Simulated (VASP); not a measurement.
**B: geometry relaxation (part 3 of 3)**

B (12 atoms in the cell); Kohn-Sham DFT of a periodic cell, PBEsol, VASP PAW PBE potentials, soft, no spin polarisation (VASP 6.6.1); cutoff 480 eV, 6×6×6 k-mesh, Gaussian smearing of 0.02 eV. The structure derives from a Materials Project entry.

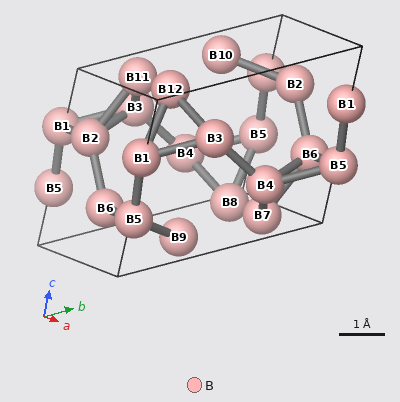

**Figure 1.** The geometry at step 3 of the log (ball-and-stick view of the reduced cell, seen slightly off an axis; atoms are numbered from 1 in the order of the input).

Parts of OUTCAR, continued
```
 POSITION                                       TOTAL-FORCE (eV/Angst)
 -----------------------------------------------------------------------------------
     -1.56915      0.90595      2.81544         0.000388     -0.000224     -0.003104
     -0.00000     -1.81189      2.81544         0.000000      0.000448     -0.003104
      1.56915      0.90595      2.81544        -0.000388     -0.000224     -0.003104
     -1.56915     -0.90595      9.69821         0.000388      0.000224      0.003104
      1.56915     -0.90595      9.69821        -0.000388      0.000224      0.003104
     -0.00000      1.81189      9.69821         0.000000     -0.000448      0.003104
     -0.99531      0.57464      4.47596        -0.002353      0.001358     -0.003642
     -0.00000     -1.14929      4.47596         0.000000     -0.002717     -0.003642
      0.99531      0.57464      4.47596         0.002353      0.001358     -0.003642
     -0.99531     -0.57464      8.03769        -0.002353     -0.001358      0.003642
      0.99531     -0.57464      8.03769         0.002353     -0.001358      0.003642
     -0.00000      1.14929      8.03769         0.000000      0.002717      0.003642
 -----------------------------------------------------------------------------------
    total drift:                                0.000000     -0.000000     -0.000000

  FREE ENERGIE OF THE ION-ELECTRON SYSTEM (eV)
  ---------------------------------------------------
  free  energy   TOTEN  =       -84.3689688813 eV

  energy  without entropy=      -84.3689688813  energy(sigma->0) =      -84.36896888

--------------------------------------- Ionic step        7  -------------------------------------------

 number of electron      35.9999999 magnetization

 Free energy of the ion-electron system (eV)
  ---------------------------------------------------
  ext. energy  EPLUGINS =         0.00000000
  ---------------------------------------------------
  free energy    TOTEN  =       -84.36897720 eV

  energy without entropy =      -84.36897720  energy(sigma->0) =      -84.36897720

 E-fermi :   8.2108     XC(G=0): -11.5855     alpha+bet :-17.5914

 val. band max:        8.1121531608   @ k =   0.5000   0.5000   0.5000
 cond. band min:       9.4401415061   @ k =   0.0000   0.0000   0.0000
 fundamental gap:      1.3279883453
 Fermi energy:         8.2107552528

 k-point     1 :       0.0000    0.0000    0.0000
  band No.  band energies     occupation
      1      -8.2212      2.00000
      2      -2.4112      2.00000
      3      -2.1543      2.00000
      4      -2.1543      2.00000
      5      -1.1925      2.00000
      6      -0.5037      2.00000
      7      -0.5037      2.00000
      8      -0.2142      2.00000
      9       1.4090      2.00000
     10       1.6759      2.00000
     11       1.6759      2.00000
     12       2.4147      2.00000
     13       3.5295      2.00000
     14       3.5295      2.00000
     15       6.6195      2.00000
     16       7.2344      2.00000
     17       7.2344      2.00000
     18       7.7460      2.00000
     19       9.4401      0.00000
     20      12.6327      0.00000
     21      12.6327      0.00000
     22      12.7946      0.00000
     23      12.7946      0.00000
     24      14.4222      0.00000
     25      15.9390      0.00000

 k-point     2 :       0.1667    0.0000    0.0000
  band No.  band energies     occupation
      1      -8.0639      2.00000
      2      -3.3388      2.00000
      3      -2.4959      2.00000
      4      -2.4069      2.00000
      5      -1.0214      2.00000
      6      -0.2923      2.00000
      7       0.0597      2.00000
      8       0.3365      2.00000
      9       1.1594      2.00000
     10       1.2241      2.00000
     11       2.3453      2.00000
     12       2.9072      2.00000
     13       3.7362      2.00000
     14       4.2812      2.00000
     15       6.3314      2.00000
     16       6.7517      2.00000
     17       6.8308      2.00000
     18       7.3934      2.00000
     19       9.6960      0.00000
     20      11.5606      0.00000
     21      12.0673      0.00000
     22      13.3675      0.00000
     23      13.8331      0.00000
     24      14.8738      0.00000
     25      15.6541      0.00000

 k-point     3 :       0.3333   -0.0000    0.0000
  band No.  band energies     occupation
      1      -7.6455      2.00000
      2      -4.6901      2.00000
      3      -2.7248      2.00000
      4      -2.6257      2.00000
      5      -1.4394      2.00000
      6      -0.2880      2.00000
      7       0.6096      2.00000
      8       1.3622      2.00000
      9       1.3819      2.00000
     10       1.8166      2.00000
     11       2.4823      2.00000
     12       4.0812      2.00000
     13       4.5258      2.00000
     14       4.8738      2.00000
     15       5.5294      2.00000
     16       5.6700      2.00000
     17       5.9971      2.00000
     18       7.4644      2.00000
     19      10.0922      0.00000
     20      11.6778      0.00000
     21      11.9335      0.00000
     22      12.4269      0.00000
     23      13.4214      0.00000
     24      14.0894      0.00000
     25      15.3506      0.00000

 k-point     4 :       0.5000   -0.0000    0.0000
  band No.  band energies     occupation
      1      -7.3182      2.00000
      2      -5.3458      2.00000
      3      -2.8423      2.00000
      4      -2.6721      2.00000
      5      -1.5973      2.00000
      6      -0.4367      2.00000
      7       0.4253      2.00000
      8       2.2172      2.00000
      9       2.2389      2.00000
     10       2.5325      2.00000
     11       2.7856      2.00000
     12       3.2603      2.00000
     13       3.8118      2.00000
     14       4.9154      2.00000
     15       5.2995      2.00000
     16       6.1332      2.00000
     17       6.3480      2.00000
     18       7.4955      2.00000
     19       9.9726      0.00000
     20      11.2824      0.00000
     21      11.6475      0.00000
     22      12.9684      0.00000
     23      13.1063      0.00000
     24      13.5953      0.00000
     25      14.4363      0.00000

 k-point     5 :       0.1667    0.1667    0.0000
  band No.  band energies     occupation
      1      -8.0254      2.00000
      2      -3.2163      2.00000
      3      -2.7604      2.00000
      4      -2.6023      2.00000
      5      -1.2378      2.00000
      6      -0.0028      2.00000
      7       0.2253      2.00000
      8       0.2326      2.00000
      9       0.8609      2.00000
     10       1.8401      2.00000
     11       2.3729      2.00000
     12       3.1131      2.00000
     13       3.9036      2.00000
     14       4.2063      2.00000
     15       6.3150      2.00000
     16       6.5928      2.00000
     17       6.9392      2.00000
     18       6.9639      2.00000
     19       9.8184      0.00000
     20      11.5909      0.00000
     21      12.0345      0.00000
     22      13.0591      0.00000
     23      13.7819      0.00000
     24      15.0452      0.00000
     25      15.6643      0.00000

 [... the levels of 18 k-points are left out ...]

 k-point    24 :      -0.3333    0.5000    0.1667
  band No.  band energies     occupation
      1      -7.0761      2.00000
      2      -4.9235      2.00000
      3      -4.0753      2.00000
      4      -3.5834      2.00000
      5      -0.9445      2.00000
      6      -0.4028      2.00000
      7       1.0116      2.00000
      8       1.3502      2.00000
      9       2.8022      2.00000
     10       2.8893      2.00000
     11       3.9945      2.00000
     12       4.1851      2.00000
     13       4.6218      2.00000
     14       4.8942      2.00000
     15       5.5073      2.00000
     16       5.6059      2.00000
     17       6.1101      2.00000
     18       6.2464      2.00000
     19       9.6329      0.00000
     20      10.6218      0.00000
     21      11.3021      0.00000
     22      11.8006      0.00000
     23      12.9256      0.00000
     24      13.2323      0.00000
     25      13.6437      0.00000

 [... further k-points ...]

------------------------ aborting loop because EDIFF is reached ----------------------------------------

  FORCE on cell =-STRESS in cart. coord.  units (eV):
  Direction    XX          YY          ZZ          XY          YZ          ZX
  --------------------------------------------------------------------------------------
  -------------------------------------------------------------------------------------
  Total        0.0045895      0.0045895      0.0007792      0.0000000      0.0000000     -0.0000000
  in kB        0.0854669      0.0854669      0.0145104      0.0000000      0.0000000     -0.0000000
  external PRESSURE =       0.0618147 kB  Pullay stress =       0.0000000 kB

 VOLUME and BASIS-vectors are now :
 -----------------------------------------------------------------------------
  energy-cutoff  :      480.00
  volume of cell :       86.03
      direct lattice vectors                 reciprocal lattice vectors
     2.440357244  1.408940917  4.170395236     0.204888035  0.118292162  0.079928475
    -2.440357244  1.408940917  4.170395236    -0.204888035  0.118292162  0.079928475
    -0.000000000 -2.817881823  4.170395236     0.000000000 -0.236584324  0.079928476

 POSITION                                       TOTAL-FORCE (eV/Angst)
 -----------------------------------------------------------------------------------
     -1.56917      0.90596      2.81479         0.000678     -0.000391      0.000066
     -0.00000     -1.81192      2.81479        -0.000000      0.000783      0.000066
      1.56917      0.90596      2.81479        -0.000678     -0.000391      0.000066
     -1.56917     -0.90596      9.69640         0.000678      0.000391     -0.000066
      1.56917     -0.90596      9.69640        -0.000678      0.000391     -0.000066
     -0.00000      1.81192      9.69640        -0.000000     -0.000783     -0.000066
     -0.99537      0.57468      4.47509         0.000541     -0.000312     -0.002796
     -0.00000     -1.14935      4.47509        -0.000000      0.000625     -0.002796
      0.99537      0.57468      4.47509        -0.000541     -0.000312     -0.002796
     -0.99537     -0.57468      8.03609         0.000541      0.000312      0.002796
      0.99537     -0.57468      8.03609        -0.000541      0.000312      0.002796
     -0.00000      1.14935      8.03609        -0.000000     -0.000625      0.002796
 -----------------------------------------------------------------------------------
    total drift:                               -0.000000      0.000000      0.000000

  FREE ENERGIE OF THE ION-ELECTRON SYSTEM (eV)
  ---------------------------------------------------
  free  energy   TOTEN  =       -84.3689772029 eV

  energy  without entropy=      -84.3689772029  energy(sigma->0) =      -84.36897720

 reached required accuracy - stopping structural energy minimisation
```

CONTCAR
```
B
   1.00000000000000
     2.4403572439142192    1.4089409165951590    4.1703952362331416
    -2.4403572439142192    1.4089409165951590    4.1703952362331416
    -0.0000000000000000   -2.8178818232367702    4.1703952362366659
  B
    12
Direct
     0.0106455905220971    0.6536534735529917    0.0106455905220970
     0.0106455905220972    0.0106455905220972    0.6536534735529915
     0.6536534735529917    0.0106455905220971    0.0106455905220970
     0.3463465264470083    0.9893544094779029    0.9893544094779030
     0.9893544094779029    0.3463465264470083    0.9893544094779030
     0.9893544094779028    0.9893544094779028    0.3463465264470083
     0.2217277439812707    0.6296061235804907    0.2217277439812717
     0.2217277439812718    0.2217277439812718    0.6296061235804900
     0.6296061235804907    0.2217277439812707    0.2217277439812717
     0.3703938764195093    0.7782722560187293    0.7782722560187285
     0.7782722560187293    0.3703938764195093    0.7782722560187285
     0.7782722560187282    0.7782722560187282    0.3703938764195102

  0.00000000E+00  0.00000000E+00  0.00000000E+00
  0.00000000E+00  0.00000000E+00  0.00000000E+00
  0.00000000E+00  0.00000000E+00  0.00000000E+00
  0.00000000E+00  0.00000000E+00  0.00000000E+00
  0.00000000E+00  0.00000000E+00  0.00000000E+00
  0.00000000E+00  0.00000000E+00  0.00000000E+00
  0.00000000E+00  0.00000000E+00  0.00000000E+00
  0.00000000E+00  0.00000000E+00  0.00000000E+00
  0.00000000E+00  0.00000000E+00  0.00000000E+00
  0.00000000E+00  0.00000000E+00  0.00000000E+00
  0.00000000E+00  0.00000000E+00  0.00000000E+00
  0.00000000E+00  0.00000000E+00  0.00000000E+00
```

Trajectory as extended XYZ (Å, eV, eV/Å), 7 frames, from step=0 to step=6
```
12
Lattice="2.4492 1.4140 4.1747 -2.4492 1.4140 4.1747 0.0000 -2.8281 4.1747" Properties=species:S:1:pos:R:3:forces:R:3 step=0 energy=-84.36011
B    -1.5781    0.9111    2.8147    0.0398  -0.0230   0.0471
B     0.0000   -1.8222    2.8147    0.0000   0.0459   0.0471
B     1.5781    0.9111    2.8147   -0.0398  -0.0230   0.0471
B    -1.5781   -0.9111    9.7095    0.0398   0.0230  -0.0471
B     1.5781   -0.9111    9.7095   -0.0398   0.0230  -0.0471
B     0.0000    1.8222    9.7095    0.0000  -0.0459  -0.0471
B    -1.0068    0.5813    4.4785    0.1627  -0.0940   0.0259
B     0.0000   -1.1625    4.4785    0.0000   0.1879   0.0259
B     1.0068    0.5813    4.4785   -0.1627  -0.0940   0.0259
B    -1.0068   -0.5813    8.0457    0.1627   0.0940  -0.0259
B     1.0068   -0.5813    8.0457   -0.1627   0.0940  -0.0259
B     0.0000    1.1625    8.0457    0.0000  -0.1879  -0.0259
12
Lattice="2.4426 1.4102 4.1667 -2.4426 1.4102 4.1667 -0.0000 -2.8205 4.1667" Properties=species:S:1:pos:R:3:forces:R:3 step=1 energy=-84.36849
B    -1.5719    0.9075    2.8116    0.0283  -0.0163   0.0102
B     0.0000   -1.8151    2.8116    0.0000   0.0326   0.0102
B     1.5719    0.9075    2.8116   -0.0283  -0.0163   0.0102
B    -1.5719   -0.9075    9.6886    0.0283   0.0163  -0.0102
B     1.5719   -0.9075    9.6886   -0.0283   0.0163  -0.0102
B     0.0000    1.8151    9.6886    0.0000  -0.0326  -0.0102
B    -0.9963    0.5752    4.4712   -0.0177   0.0102  -0.0019
B     0.0000   -1.1504    4.4712    0.0000  -0.0204  -0.0019
B     0.9963    0.5752    4.4712    0.0177   0.0102  -0.0019
B    -0.9963   -0.5752    8.0290   -0.0177  -0.0102   0.0019
B     0.9963   -0.5752    8.0290    0.0177  -0.0102   0.0019
B     0.0000    1.1504    8.0290    0.0000   0.0204   0.0019
12
Lattice="2.4424 1.4101 4.1665 -2.4424 1.4101 4.1665 -0.0000 -2.8203 4.1665" Properties=species:S:1:pos:R:3:forces:R:3 step=2 energy=-84.36849
B    -1.5717    0.9074    2.8115    0.0278  -0.0160   0.0093
B     0.0000   -1.8149    2.8115    0.0000   0.0320   0.0093
B     1.5717    0.9074    2.8115   -0.0278  -0.0160   0.0093
B    -1.5717   -0.9074    9.6880    0.0278   0.0160  -0.0093
B     1.5717   -0.9074    9.6880   -0.0278   0.0160  -0.0093
B     0.0000    1.8149    9.6880    0.0000  -0.0320  -0.0093
B    -0.9960    0.5750    4.4710   -0.0229   0.0132  -0.0026
B     0.0000   -1.1500    4.4710    0.0000  -0.0264  -0.0026
B     0.9960    0.5750    4.4710    0.0229   0.0132  -0.0026
B    -0.9960   -0.5750    8.0286   -0.0229  -0.0132   0.0026
B     0.9960   -0.5750    8.0286    0.0229  -0.0132   0.0026
B     0.0000    1.1500    8.0286    0.0000   0.0264   0.0026
12
Lattice="2.4396 1.4085 4.1695 -2.4396 1.4085 4.1695 -0.0000 -2.8170 4.1695" Properties=species:S:1:pos:R:3:forces:R:3 step=3 energy=-84.36889
B    -1.5684    0.9055    2.8141   -0.0088   0.0051   0.0040
B     0.0000   -1.8110    2.8141    0.0000  -0.0102   0.0040
B     1.5684    0.9055    2.8141    0.0088   0.0051   0.0040
B    -1.5684   -0.9055    9.6943   -0.0088  -0.0051  -0.0040
B     1.5684   -0.9055    9.6943    0.0088  -0.0051  -0.0040
B     0.0000    1.8110    9.6943    0.0000   0.0102  -0.0040
B    -0.9953    0.5747    4.4741    0.0155  -0.0089   0.0000
B     0.0000   -1.1493    4.4741    0.0000   0.0179   0.0000
B     0.9953    0.5747    4.4741   -0.0155  -0.0089   0.0000
B    -0.9953   -0.5747    8.0343    0.0155   0.0089   0.0000
B     0.9953   -0.5747    8.0343   -0.0155   0.0089   0.0000
B     0.0000    1.1493    8.0343    0.0000  -0.0179   0.0000
12
Lattice="2.4403 1.4089 4.1687 -2.4403 1.4089 4.1687 -0.0000 -2.8178 4.1687" Properties=species:S:1:pos:R:3:forces:R:3 step=4 energy=-84.36894
B    -1.5692    0.9060    2.8135    0.0003  -0.0001   0.0053
B     0.0000   -1.8120    2.8135    0.0000   0.0003   0.0053
B     1.5692    0.9060    2.8135   -0.0003  -0.0001   0.0053
B    -1.5692   -0.9060    9.6927    0.0003   0.0001  -0.0053
B     1.5692   -0.9060    9.6927   -0.0003   0.0001  -0.0053
B     0.0000    1.8120    9.6927    0.0000  -0.0003  -0.0053
B    -0.9955    0.5747    4.4733    0.0060  -0.0035  -0.0007
B     0.0000   -1.1495    4.4733    0.0000   0.0070  -0.0007
B     0.9955    0.5747    4.4733   -0.0060  -0.0035  -0.0007
B    -0.9955   -0.5747    8.0329    0.0060   0.0035   0.0007
B     0.9955   -0.5747    8.0329   -0.0060   0.0035   0.0007
B     0.0000    1.1495    8.0329    0.0000  -0.0070   0.0007
12
Lattice="2.4404 1.4090 4.1712 -2.4404 1.4090 4.1712 -0.0000 -2.8179 4.1712" Properties=species:S:1:pos:R:3:forces:R:3 step=5 energy=-84.36897
B    -1.5691    0.9059    2.8154    0.0004  -0.0002  -0.0031
B     0.0000   -1.8119    2.8154    0.0000   0.0004  -0.0031
B     1.5691    0.9059    2.8154   -0.0004  -0.0002  -0.0031
B    -1.5691   -0.9059    9.6982    0.0004   0.0002   0.0031
B     1.5691   -0.9059    9.6982   -0.0004   0.0002   0.0031
B     0.0000    1.8119    9.6982    0.0000  -0.0004   0.0031
B    -0.9953    0.5746    4.4760   -0.0024   0.0014  -0.0036
B     0.0000   -1.1493    4.4760    0.0000  -0.0027  -0.0036
B     0.9953    0.5746    4.4760    0.0024   0.0014  -0.0036
B    -0.9953   -0.5746    8.0377   -0.0024  -0.0014   0.0036
B     0.9953   -0.5746    8.0377    0.0024  -0.0014   0.0036
B     0.0000    1.1493    8.0377    0.0000   0.0027   0.0036
12
Lattice="2.4404 1.4089 4.1704 -2.4404 1.4089 4.1704 -0.0000 -2.8179 4.1704" Properties=species:S:1:pos:R:3:forces:R:3 step=6 energy=-84.36898
B    -1.5692    0.9060    2.8148    0.0007  -0.0004   0.0001
B     0.0000   -1.8119    2.8148    0.0000   0.0008   0.0001
B     1.5692    0.9060    2.8148   -0.0007  -0.0004   0.0001
B    -1.5692   -0.9060    9.6964    0.0007   0.0004  -0.0001
B     1.5692   -0.9060    9.6964   -0.0007   0.0004  -0.0001
B     0.0000    1.8119    9.6964    0.0000  -0.0008  -0.0001
B    -0.9954    0.5747    4.4751    0.0005  -0.0003  -0.0028
B     0.0000   -1.1494    4.4751    0.0000   0.0006  -0.0028
B     0.9954    0.5747    4.4751   -0.0005  -0.0003  -0.0028
B    -0.9954   -0.5747    8.0361    0.0005   0.0003   0.0028
B     0.9954   -0.5747    8.0361   -0.0005   0.0003   0.0028
B     0.0000    1.1494    8.0361    0.0000  -0.0006   0.0028
```

The run was set up as follows.

INCAR
```
SYSTEM = B
ALGO = Normal ; EDIFF = 1E-7
EDIFFG = -0.005 ; ENCUT = 480
GGA = PS ; IBRION = 2
ISIF = 3 ; ISMEAR = 0
LASPH = .True. ; LCHARG = .False.
LREAL = .False. ; LWAVE = .False.
NELM = 80 ; NSW = 90
PREC = Accurate ; SIGMA = 0.02
```

KPOINTS
```
k-points
0
Gamma
  6 6 6
  0 0 0
```

POSCAR
```
B
1.0
    2.4491963900      1.4140442000      4.1747204400
   -2.4491963900      1.4140442000      4.1747204400
    0.0000000000     -2.8280883900      4.1747204400
B
12
Direct
    0.0099700400      0.6542851200      0.0099700400
    0.0099700400      0.0099700400      0.6542851200
    0.6542851200      0.0099700400      0.0099700400
    0.3457148800      0.9900299600      0.9900299600
    0.9900299600      0.3457148800      0.9900299600
    0.9900299600      0.9900299600      0.3457148800
    0.2205655700      0.6316348300      0.2205655700
    0.2205655700      0.2205655700      0.6316348300
    0.6316348300      0.2205655700      0.2205655700
    0.3683651700      0.7794344300      0.7794344300
    0.7794344300      0.3683651700      0.7794344300
    0.7794344300      0.7794344300      0.3683651700
```

Launched with:
```bash
cat potpaw_PBE.64/B_s/POTCAR > POTCAR
mpirun -np 1 vasp_std > vasp.out
```

Key numbers

```csv
quantity,value
outcome,converged
space group (tolerance 0.01 Å),R-3m (166)
electrons treated,36
free energy,−84.3690 eV
Fermi energy,8.211 eV
gap on the k-point mesh,1.33 eV
pressure,0.01 GPa
final volume,86.03 Å³
largest force (length of the vector) at the end,0.003 eV/Å
final cell,"a = 5.033 Å, b = 5.033 Å, c = 5.033 Å, α = 58.01°, β = 58.01°, γ = 58.01°"
hardware,"1 thread of Intel Xeon @ 2.50GHz (Skylake/Cascade Lake), 128 GiB of memory available, shared host"
wall time,4.1 min
peak memory,0.21 GiB
```
